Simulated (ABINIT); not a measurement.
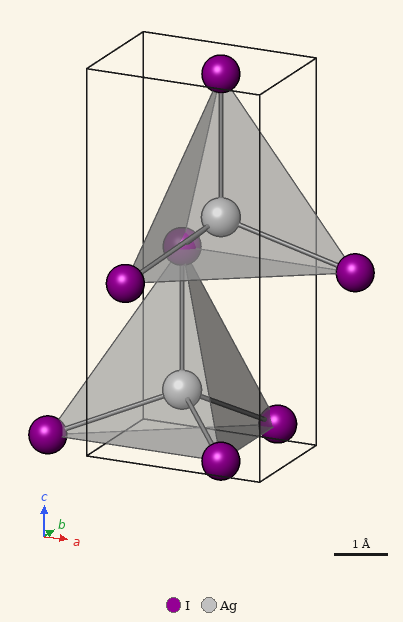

Fig. 1: The input geometry (polyhedral view of the cell of the calculation, seen slightly off an axis; polyhedra are completed across the faces of the cell).

# Run report: AgI, positron calculation (part 1 of 2)

The run: positron calculation of AgI (P6₃mc, 4 atoms in the cell). Method and program: Kohn-Sham DFT of a periodic cell, LDA, JTH PAW LDA v2.0, no spin polarisation (ABINIT 10.8.3).

The structure derives from an entry of the Crystallography Open Database.

Input file
```
# Datasets
ndtset 2

# Pseudopotentials
pp_dirpath "./"
pseudos "I.LDA_PW-JTH.xml, Ag.LDA_PW-JTH.xml"

# Structure
acell 3*1.0
rprim
     8.6738429120     0.0000000000     0.0000000000
    -4.3369214560     7.5117683103     0.0000000000
     0.0000000000     0.0000000000    14.2107404572
ntypat 2
znucl 53 47
natom 4
typat 1 1 2 2
xred
            1/3            2/3            1/2
            2/3            1/3            0.0
            1/3            2/3   0.1300000000
            2/3            1/3   0.6300000000

# Plane-wave basis
ecut 326.536635 eV
pawecutdg 24.0

# Exchange and correlation
ixc 7

# SCF cycle
nstep 80

# Output
iomode 3
prteig 0
prtebands 0
prtwf 0

# Dataset 1: electrons
kptopt1 1
ngkpt1 5 5 3
nshiftk1 1
shiftk1 0.0 0.0 0.0
nband1 22
occopt1 3
tsmear1 0.00183747
tolvrs1 1.0e-10
prtden1 1

# Dataset 2: positron in the electrons' density
positron2 1
ixcpositron2 11
getden2 1
kptopt2 0
nkpt2 1
kpt2 0.0 0.0 0.0
nband2 1
occopt2 2
occ2 1.0
posocc2 1.0
toldfe2 1.0e-9
optforces2 0
optstress2 0
prtden2 0
```

Machine: 1 thread of Intel Xeon @ 2.70GHz, 189 GiB of memory available, shared host.

Launch command:
```bash
abinit run.abi > log 2>&1
```

What the program printed
```
.Version 10.8.3 of ABINIT
 DATASET    1 : space group P6_3 m c (#186); Bravais hP (primitive hexag.)
================================================================================
 Values of the parameters that define the memory need for DATASET  1.
     intxc =       0    ionmov =       0      iscf =      17    lmnmax =      18
     lnmax =       6     mgfft =      48  mpssoang =       3    mqgrid =    3134
     natom =       4  nloc_mem =       2    nspden =       1   nspinor =       1
    nsppol =       1      nsym =      12    n1xccc =       1    ntypat =       2
    occopt =       3   xclevel =       1
       mpw =        1864          nfft =       43200          nkpt =          10
 PAW method is used; the additional fine FFT grid is defined by:
   mgfftf=        64    nfftf =    102400
================================================================================
================================================================================

 DATASET    2 : space group P6_3 m c (#186); Bravais hP (primitive hexag.)
================================================================================
 Values of the parameters that define the memory need for DATASET  2.
     intxc =       0    ionmov =       0      iscf =      17    lmnmax =      18
     lnmax =       6     mgfft =      48  mpssoang =       3    mqgrid =    3134
     natom =       4  nloc_mem =       2    nspden =       1   nspinor =       1
    nsppol =       1      nsym =      12    n1xccc =       1    ntypat =       2
    occopt =       2   xclevel =       1
       mpw =         906          nfft =       43200          nkpt =           1
 PAW method is used; the additional fine FFT grid is defined by:
   mgfftf=        64    nfftf =    102400
================================================================================
================================================================================

--------------------------------------------------------------------------------
------------- Echo of variables that govern the present computation ------------
--------------------------------------------------------------------------------
 -outvars: echo values of preprocessed input variables --------
            acell      1.0000000000E+00  1.0000000000E+00  1.0000000000E+00 Bohr
              amu      1.26904470E+02  1.07868200E+02
             ecut      1.20000000E+01 Hartree
           getden1          0
           getden2          1
              ixc           7
      ixcpositron1          1
      ixcpositron2         11
           jdtset        1    2
           kptopt1          1
           kptopt2          0
         kptrlatt        5    0    0      0    5    0      0    0    3
          kptrlen1     4.26322214E+01
          kptrlen2     3.00000000E+01
            natom           4
            nband1         22
            nband2          1
           ndtset           2
            ngfft          30      30      48
          ngfftdg          40      40      64
             nkpt1         10
             nkpt2          1
            nstep          80
             nsym          12
           ntypat           2
           occopt1          3
           occopt2          2
        optforces1          2
        optforces2          0
        optstress1          1
        optstress2          0
        pawecutdg      2.40000000E+01 Hartree
         positron1          0
         positron2          1
           prtden1          1
           prtden2          0
        prtebands           0
           prteig           0
            prtwf           0
            rprim      8.6738429120E+00  0.0000000000E+00  0.0000000000E+00
                      -4.3369214560E+00  7.5117683103E+00  0.0000000000E+00
                       0.0000000000E+00  0.0000000000E+00  1.4210740457E+01
           shiftk1     0.00000000E+00  0.00000000E+00  0.00000000E+00
           shiftk2     5.00000000E-01  5.00000000E-01  5.00000000E-01
          spgroup         186
           toldfe1     0.00000000E+00 Hartree
           toldfe2     1.00000000E-09 Hartree
           tolvrs1     1.00000000E-10
           tolvrs2     0.00000000E+00
           tsmear1     1.83747000E-03 Hartree
           tsmear2     1.00000000E-02 Hartree
            typat      1  1  2  2
           useylm           1
           xangst      3.4632634353E-16  2.6500377338E+00  3.7599999975E+00
                       2.2949999984E+00  1.3250188669E+00  0.0000000000E+00
                       3.4632634353E-16  2.6500377338E+00  9.7759999934E-01
                       2.2949999984E+00  1.3250188669E+00  4.7375999968E+00
            xcart      6.5446193946E-16  5.0078455402E+00  7.1053702286E+00
                       4.3369214560E+00  2.5039227701E+00  0.0000000000E+00
                       6.5446193946E-16  5.0078455402E+00  1.8473962594E+00
                       4.3369214560E+00  2.5039227701E+00  8.9527664880E+00
             xred      3.3333333333E-01  6.6666666667E-01  5.0000000000E-01
                       6.6666666667E-01  3.3333333333E-01  0.0000000000E+00
                       3.3333333333E-01  6.6666666667E-01  1.3000000000E-01
                       6.6666666667E-01  3.3333333333E-01  6.3000000000E-01
            znucl       53.00000   47.00000

================================================================================

 chkinp: Checking input parameters for consistency, jdtset=   1.

 chkinp: Checking input parameters for consistency, jdtset=   2.

================================================================================
== DATASET  1 ==================================================================

--- !DatasetInfo
iteration_state: {dtset: 1, }
dimensions: {natom: 4, nkpt: 10, mband: 22, nsppol: 1, nspinor: 1, nspden: 1, mpw: 1864, }
cutoff_energies: {ecut:  12.0, pawecutdg:  24.0, }
electrons: {nelect:   3.60000000E+01, charge:   0.00000000E+00, occopt:   3.00000000E+00, tsmear:   1.83747000E-03, }
meta: {optdriver: 0, ionmov: 0, optcell: 0, iscf: 17, paral_kgb: 0, }
...

 Exchange-correlation functional for the present dataset will be:
  LDA: Perdew-Wang 92 LSD fit to Ceperley-Alder data - ixc=7
  J.P.Perdew and Y.Wang, PRB 45, 13244 (1992)

 Real(R)+Recip(G) space primitive vectors, cartesian coordinates (Bohr,Bohr^-1):
 R(1)=  8.6738429  0.0000000  0.0000000  G(1)=  0.1152892  0.0665622  0.0000000
 R(2)= -4.3369215  7.5117683  0.0000000  G(2)=  0.0000000  0.1331244  0.0000000
 R(3)=  0.0000000  0.0000000 14.2107405  G(3)=  0.0000000  0.0000000  0.0703693
 Unit cell volume ucvol=  9.2591356E+02 bohr^3
 Angles (23,13,12)=  9.00000000E+01  9.00000000E+01  1.20000000E+02 degrees

 Coarse grid specifications (used for wave-functions):

 getcut: wavevector=  0.0000  0.0000  0.0000  ngfft=  30  30  48
         ecut(hartree)=     12.000   => boxcut(ratio)=   2.16605

 Fine grid specifications (used for densities):

 getcut: wavevector=  0.0000  0.0000  0.0000  ngfft=  40  40  64
         ecut(hartree)=     24.000   => boxcut(ratio)=   2.04217

--- Pseudopotential description ------------------------------------------------
- pspini: atom type   1  psp file is ./I.LDA_PW-JTH.xml
 Pseudopotential format is: paw10
 basis_size (lnmax)=  4 (lmn_size=  8), orbitals=   0   0   1   1
 Spheres core radius: rc_sph= 2.30022271
 Shapefunction is SIN type: shapef(r)=[sin(pi*r/rshp)/(pi*r/rshp)]**2
 Radius for shape functions =  2.10879093
 Compensation charge density is not taken into account in XC energy/potential

- pspini: atom type   2  psp file is ./Ag.LDA_PW-JTH.xml
 Pseudopotential format is: paw10
 basis_size (lnmax)=  6 (lmn_size= 18), orbitals=   0   0   1   1   2   2
 Spheres core radius: rc_sph= 2.51516130
 Shapefunction is BESSEL type: shapef(r,l)=aa(1,l)*jl(q(1,l)*r)+aa(2,l)*jl(q(2,l)*r)
 Radius for shape functions =  2.20290272
 Compensation charge density is not taken into account in XC energy/potential

   8.76762239E+03                                ecore*ucvol(ha*bohr**3)
--------------------------------------------------------------------------------

================================================================================

--- !BeginCycle
iteration_state: {dtset: 1, }
solver: {iscf: 17, nstep: 80, nline: 4, wfoptalg: 10, }
tolerances: {tolvrs: 1.00E-10, }
...

     iter   Etot(hartree)      deltaE(h)  residm     nres2
 ETOT  1  -100.22028221008    -1.002E+02 2.866E-02 1.024E+00
 ETOT  2  -100.26945540677    -4.917E-02 1.173E-03 2.499E-01
 ETOT  3  -100.26711038897     2.345E-03 1.351E-04 1.348E-02
 ETOT  4  -100.26703806666     7.232E-05 8.039E-05 2.011E-03
 ETOT  5  -100.26701963159     1.844E-05 3.529E-05 6.800E-05
 ETOT  6  -100.26702144315    -1.812E-06 1.162E-04 2.845E-05
 ETOT  7  -100.26702141543     2.772E-08 3.394E-05 2.801E-06
 ETOT  8  -100.26702147432    -5.890E-08 8.005E-05 3.140E-07
 ETOT  9  -100.26702148057    -6.247E-09 1.107E-05 4.582E-08
 ETOT 10  -100.26702148101    -4.382E-10 2.225E-05 1.591E-09
 ETOT 11  -100.26702148104    -2.565E-11 2.457E-06 1.265E-10
 ETOT 12  -100.26702148104    -1.577E-12 4.748E-06 6.448E-11

 At SCF step   12       nres2   =  6.45E-11 < tolvrs=  1.00E-10 =>converged.

 Cartesian components of stress tensor (hartree/bohr^3)
  sigma(1 1)=  8.12131706E-05  sigma(3 2)=  0.00000000E+00
  sigma(2 2)=  8.12131704E-05  sigma(3 1)=  0.00000000E+00
  sigma(3 3)=  6.77079045E-05  sigma(2 1)=  0.00000000E+00

--- !ResultsGS
iteration_state: {dtset: 1, }
comment   : Summary of ground state results
lattice_vectors:
- [  8.6738429,   0.0000000,   0.0000000, ]
- [ -4.3369215,   7.5117683,   0.0000000, ]
- [  0.0000000,   0.0000000,  14.2107405, ]
lattice_lengths: [   8.67384,    8.67384,   14.21074, ]
lattice_angles: [ 90.000,  90.000, 120.000, ] # degrees, (23, 13, 12)
lattice_volume:   9.2591356E+02
convergence: {deltae: -1.577E-12, res2:  6.448E-11, residm:  4.748E-06, diffor: null, }
etotal    :  -1.00267021E+02
entropy   :   0.00000000E+00
fermie    :  -8.50630636E-02
cartesian_stress_tensor: # hartree/bohr^3
- [  8.12131706E-05,   0.00000000E+00,   0.00000000E+00, ]
- [  0.00000000E+00,   8.12131704E-05,   0.00000000E+00, ]
- [  0.00000000E+00,   0.00000000E+00,   6.77079045E-05, ]
pressure_GPa:  -2.2569E+00
xred      :
- [  3.3333E-01,   6.6667E-01,   5.0000E-01,  I]
- [  6.6667E-01,   3.3333E-01,   0.0000E+00,  I]
- [  3.3333E-01,   6.6667E-01,   1.3000E-01, Ag]
- [  6.6667E-01,   3.3333E-01,   6.3000E-01, Ag]
cartesian_forces: # hartree/bohr
- [ -0.00000000E+00,  -0.00000000E+00,   1.54500439E-03, ]
- [ -0.00000000E+00,  -0.00000000E+00,   1.54500439E-03, ]
- [ -2.48346229E-28,  -1.43382762E-28,  -1.54500439E-03, ]
- [  2.48346229E-28,   1.43382762E-28,  -1.54500439E-03, ]
force_length_stats: {min:   1.54500439E-03, max:   1.54500439E-03, mean:   1.54500439E-03, }
...

 Integrated electronic density in atomic spheres:
 ------------------------------------------------
 Atom  Sphere_radius  Integrated_density
    1        2.30022          3.98849231
    2        2.30022          3.98849231
    3        2.51516          9.74736142
    4        2.51516          9.74736142

================================================================================

 ----iterations are completed or convergence reached----

 Mean square residual over all n,k,spin=   21.882E-09; max=  47.481E-07
 reduced coordinates (array xred) for    4 atoms
       0.333333333333      0.666666666667      0.500000000000
       0.666666666667      0.333333333333      0.000000000000
       0.333333333333      0.666666666667      0.130000000000
       0.666666666667      0.333333333333      0.630000000000
 rms dE/dt=  1.2676E-02; max dE/dt=  2.1824E-02; dE/dt below (all hartree)
    1       0.000000000000      0.000000000000     -0.022087317357
    2       0.000000000000      0.000000000000     -0.022087317357
    3       0.000000000000      0.000000000000      0.021823995515
    4      -0.000000000000      0.000000000000      0.021823995515

 cartesian coordinates (angstrom) at end:
    1      0.00000000000000     2.65003773379825     3.75999999745293
    2      2.29499999843450     1.32501886689912     0.00000000000000
    3      0.00000000000000     2.65003773379825     0.97759999933776
    4      2.29499999843450     1.32501886689912     4.73759999679069
```
